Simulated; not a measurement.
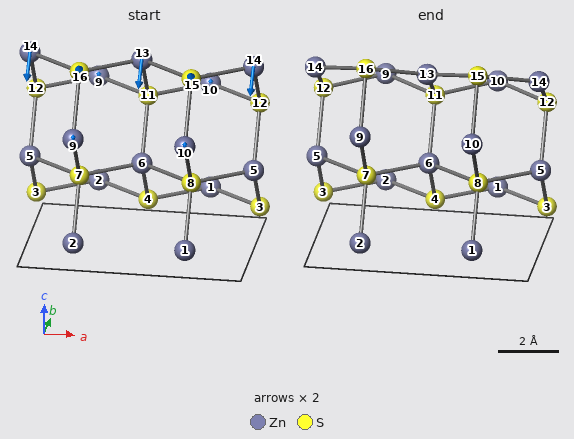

The structure of a slab of composition ZnS (cut from the F-43m phase) before (left) and after (right) a constrained relaxation, at one scale. The blue arrows give the displacements, 2 times their true length.

The picture is a ball-and-stick view of the cell of the calculation, outlined in the plane, without the vacuum (origin shifted), seen from a free direction.

Case: clean slab, lower planes held. The slab is the (1 1 0) face of ZnS. 8 atoms are held fixed.

Method: DFT PBE+D3(BJ), scalar-relativistic, plane waves, PAW. Settings: plane-wave cutoff 420 eV; k-point mesh 2 × 3 × 1; occupations gaussian; smearing width 0.05 eV; no spin polarisation; dipole correction; atoms relaxed in a fixed cell; force threshold 0.03 eV/Å; at most 70 steps.

Q: Describe what moved and what it gained.

A: Over 4 geometry steps the energy falls by 0.877 eV per cell of the calculation. Largest force component left free by the constraints: 1.1 eV/Å at the start, 0.014 eV/Å at the end. The largest moves, 0.53 Å, are those of Zn13 and Zn14. Zn13 goes at 42° to the normal (−c side). By element the largest moves are Zn 0.53 Å, S 0.19 Å. The cell stays as it was. Some distances before and after: Zn13–S15 2.328 → 2.259 Å, S7–Zn9 2.328 → 2.389 Å, S11–Zn13 2.328 → 2.272 Å, Zn5–S12 2.328 → 2.345 Å. Among the angles between lasting bonds that change: Zn10–S15–Zn13 109.5° → 92.8°, Zn5–S12–Zn14 109.5° → 95.9°, S11–Zn13–S15 109.5° → 121.6°. Cost: 42 s on 4 threads of AMD EPYC 9R14 (Zen 4), on a shared host, peak memory 1.5 GiB.
